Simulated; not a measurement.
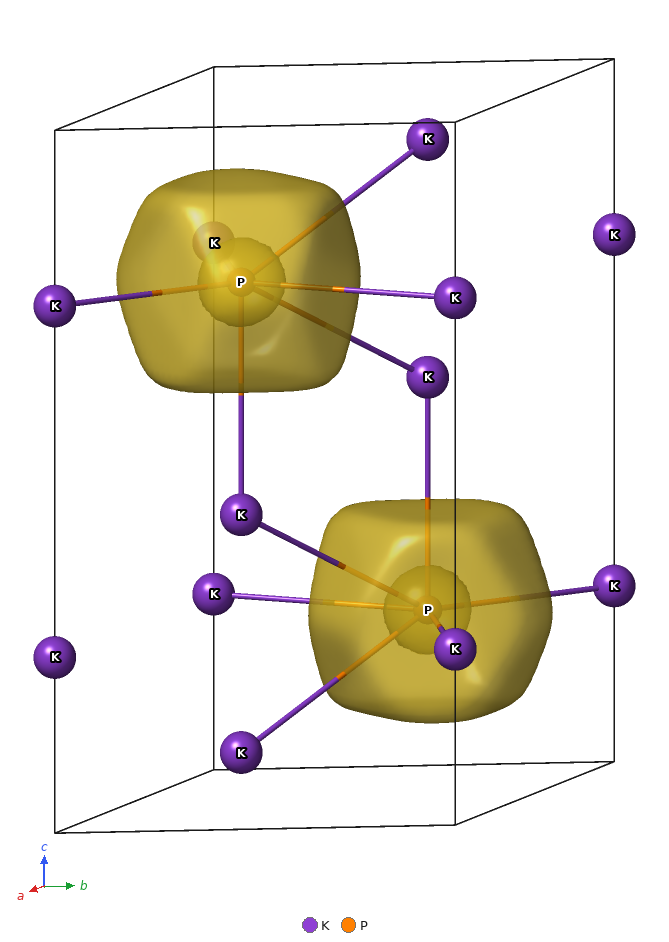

The picture shows: K₃P. Isosurface of the ELF at 0.65 (yellow), seen slightly off an axis. Core shells and regions of very low density are left out. Sticks mark near contacts.

Space group P6₃/mmc; a structure from a database of computed crystals, not necessarily the ambient phase; started from the database structure prototype, which need not be the ambient phase.

Computed with an electronic-structure code, DFT, r2SCAN, plane waves, PAW.

In a PAW calculation such maps are meaningful between the atoms, not at the nuclei.

Input file:

```
crystal:
  lattice:
    - [5.7289134733, 0.0, 0.0]
    - [-2.8644567366, 4.9613846039, 0.0]
    - [0.0, 0.0, 10.1444373297]
  atoms:
    - { symbol: K, position: [0.3333333333, 0.6666666667, 0.5783915881] }
    - { symbol: K, position: [0.6666666667, 0.3333333333, 0.0783915881] }
    - { symbol: K, position: [0.6666666667, 0.3333333333, 0.4216084119] }
    - { symbol: K, position: [0.3333333333, 0.6666666667, 0.9216084119] }
    - { symbol: K, position: [0.0, 0.0, 0.75] }
    - { symbol: K, position: [0.0, 0.0, 0.25] }
    - { symbol: P, position: [0.6666666667, 0.3333333333, 0.75] }
    - { symbol: P, position: [0.3333333333, 0.6666666667, 0.25] }
kpoints:
  mp_grid: { grid: [6, 6, 2] }
hamiltonian:
  xc: r2scan
scf:
  occupations: { method: fermi_dirac, width: 0.02 }
relax:
  f_tol: 0.005
  cell: {}
output:
  write_density: true
  write_potential: true
  elf: true
  volumetric_format: npy
```

Launched as:

```sh
dft run input.yaml --threads 2 --pin off --max-ram 29491MiB --backend cpu --events-out ev --progress --plain --runs-dir out
```

Below, planes, directions and counts refer to the conventional cell (a = 5.67 Å, b = 5.67 Å, c = 10.04 Å, α = 90.00°, β = 90.00°, γ = 120.00°).

The fields are those of the relaxed geometry.

Question: Describe the localisation domains.

Answer: At this value the surface marks out two regions wrapped around P (the valence shell of each), counted in one cell of 8 atoms. Regions shared between cells count once.

Values along the shortest contacts:
K–P (3.28 Å): the ELF peaks at about 0.85 in the valence shell of P, 1.0 Å from its nucleus, and drops to about 0.05 between the two atoms: no shared electron pair shows on this line. K–P (3.32 Å): the ELF peaks at about 0.85 in the valence shell of P, 1.0 Å from its nucleus, and drops to about 0.05 between the two atoms: no shared electron pair shows on this line.

Time and hardware: the r2SCAN relaxation behind this (8 atoms in its input) took 49 s (wall time) on 2 threads of AMD EPYC 7R13 (Zen 3), with a peak memory of 1.4 GiB. The host was shared, so the time is rough. The program was a development build.
